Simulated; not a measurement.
A series of calculations on TiAl

### Relaxation

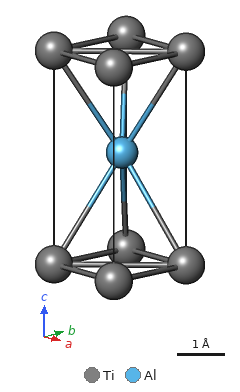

Starting structure of a crystal of TiAl (set up in P-6m2). Style: ball-and-stick. Shown: the cell of the calculation, slightly off an axis.

All numbers below come from an electronic-structure code, DFT PBEsol, scalar-relativistic, plane waves, PAW.

Input
```yaml
crystal:
  lattice:
    - [2.8672622327, 0.0, 0.0]
    - [-1.4336311163, 2.4831219328, 0.0]
    - [0.0, 0.0, 4.678083]
  atoms:
    - { symbol: Ti, position: [0.0, 0.0, 0.0] }
    - { symbol: Al, position: [0.33333333, 0.66666667, 0.5] }
basis:
  ecutwfc: 420
kpoints:
  mp_grid: { grid: [18, 18, 10] }
hamiltonian:
  xc: pbesol
scf:
  occupations: { method: gaussian, width: 0.1 }
output:
  forces: true
  stress: true
  eigenvalues: true
  write_density: true
  write_potential: true
  elf: true
  volumetric_format: npy
relax:
  adjacent_minimum: "off"
  f_tol: 0.005
  max_steps: 80
  cell: { stress_tol: 0.05 }
```

Run as
```bash
dft run input.yaml --threads 1 --pin off --max-ram 2560MiB --backend cpu --events-out ev --progress --plain --runs-dir out
```

Predict the outcome.

Answer. The atoms keep their places relative to the cell (all moves are under 0.005 Å). The volume changes by −2.6 %, with a = b 2.867 → 2.848 Å (−0.7 %), c 4.678 → 4.620 Å (−1.2 %). Some distances before and after: Ti1–Al2 2.866 → 2.835 Å, Ti1–Ti1 2.867 → 2.848 Å, Al2–Al2 2.867 → 2.848 Å. The space group stays P-6m2 (No. 187). Over 3 accepted moves (4 points after the start) the energy falls by 4.2 meV per atom. All forces vanish by symmetry, so only the cell relaxes. Pressure: −2.87 GPa at the start and −0.01 GPa at the end. The SCF was repeated once at an unchanged geometry on a basis and grid sized afresh for the cell, which shifted the energy by 0.1 meV per atom at most.

After the run, drawn alike:

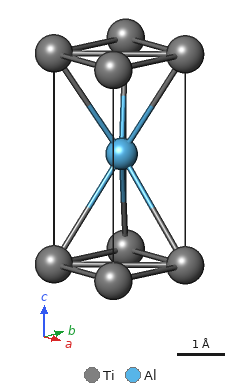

### Scan

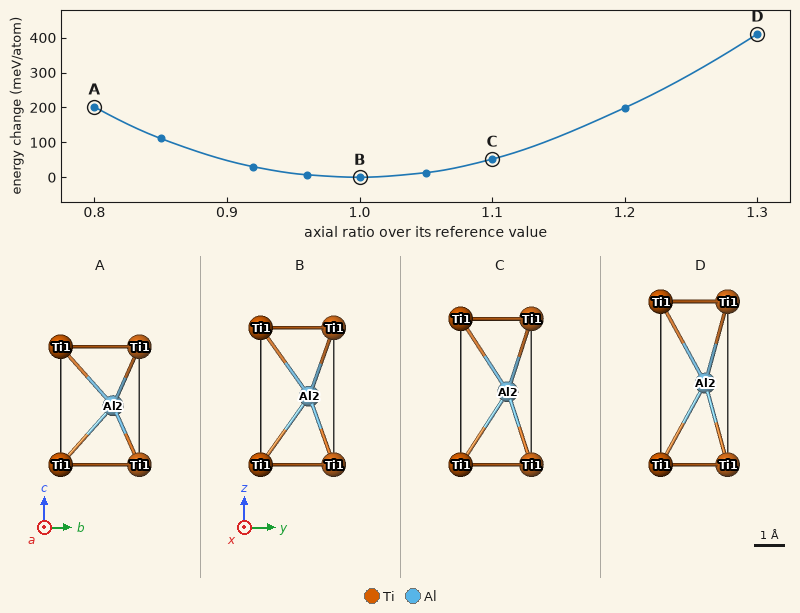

A scan of solid TiAl (P-6m2): the ratio of the cell's length along z to its lengths across, counted as 1 for the reference, is changed at fixed volume (a c/a path), with the atoms kept at their fractional coordinates. x, y and z are the Cartesian axes of the input. The lettered frames are marked on the plot. The picture is a ball-and-stick view of the cell of the calculation, seen along the a axis.

Computed with an electronic-structure code, DFT PBEsol, scalar-relativistic, plane waves, PAW. (plane-wave cutoff 420 eV; k-point mesh 24 × 24 × 14; occupations gaussian; smearing width 0.15 eV; no spin polarisation). Energies (free energies at the smearing named) are counted from the relaxed crystal.

Read off the main features of the energy profile.

Answer. The lowest computed point lies at the relative ratio 1.00 (0 meV/atom). The distortion keeps the space group P-6m2. At the relative ratio 1.30 the cell of the drawing goes a 2.848 → 2.609 Å, b 2.848 → 2.609 Å, c 4.620 → 5.503 Å.

### Scan

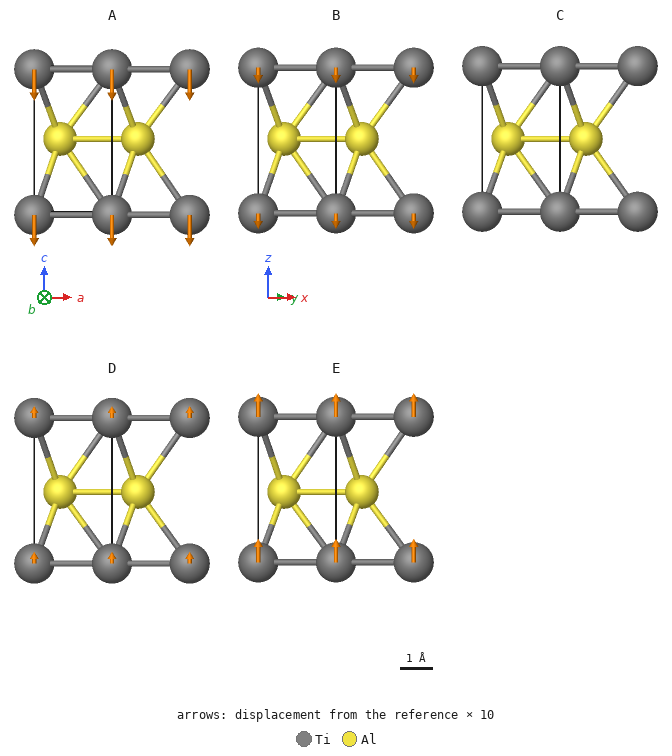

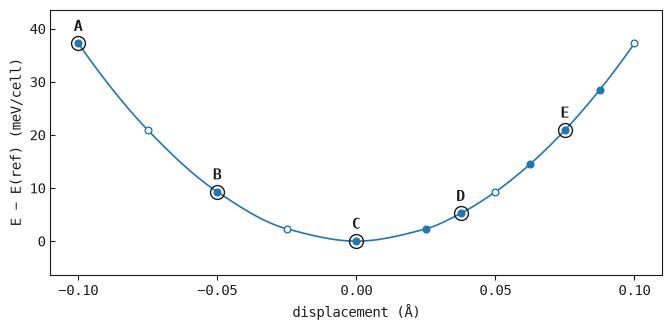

A scan of a crystal of TiAl (P-6m2): the whole Ti sublattice is shifted rigidly, along Cartesian [0 0 1], all else fixed. The lettered frames are marked on the plot. Hollow markers are points alike by symmetry, not computed again. A ball-and-stick model of the cell of the calculation, repeated 2 × 2 × 1 with one cell outlined, seen along the b axis. Orange arrows: displacements from the reference.

Level of theory: DFT PBEsol, scalar-relativistic, plane waves, PAW. (plane-wave cutoff 420 eV; k-point mesh 24 × 24 × 14; occupations gaussian; smearing width 0.15 eV; no spin polarisation). Energies (free energies at the smearing named) are counted from the relaxed crystal.

**What does the scan show?**

Of the computed points the lowest is at the displacement 0.00 Å, 0.0 meV/cell. The end points stand at 37.2 meV/cell (−0.10 Å) and 37.2 meV/cell (0.10 Å). A fit over the points gives a curvature at zero of about 7.4 eV/Å² per cell. The well is symmetric. At the highest point the shortest interatomic distance is 2.75 Å, against 2.83 Å in the reference. The distortion takes the space group from P-6m2 to P3m1.

The computed points:

| displacement (Å) | E − E(ref) (meV/cell) |
| --- | --- |
| −0.1000 | 37.2 |
| −0.0750 | 20.9 |
| −0.0500 | 9.3 |
| −0.0250 | 2.3 |
| 0.0000 | 0.0 |
| 0.0250 | 2.3 |
| 0.0375 | 5.2 |
| 0.0500 | 9.3 |
| 0.0625 | 14.5 |
| 0.0750 | 20.9 |
| 0.0875 | 28.5 |
| 0.1000 | 37.2 |

Points that are alike by symmetry were computed once.

Run times: 17 of the runs behind this (PBEsol single point; inputs of 2 atoms) needed 12 to 34 s of wall time each (median 18 s), on one thread of Arm Neoverse V2. The hosts were shared, and the program was a development build.
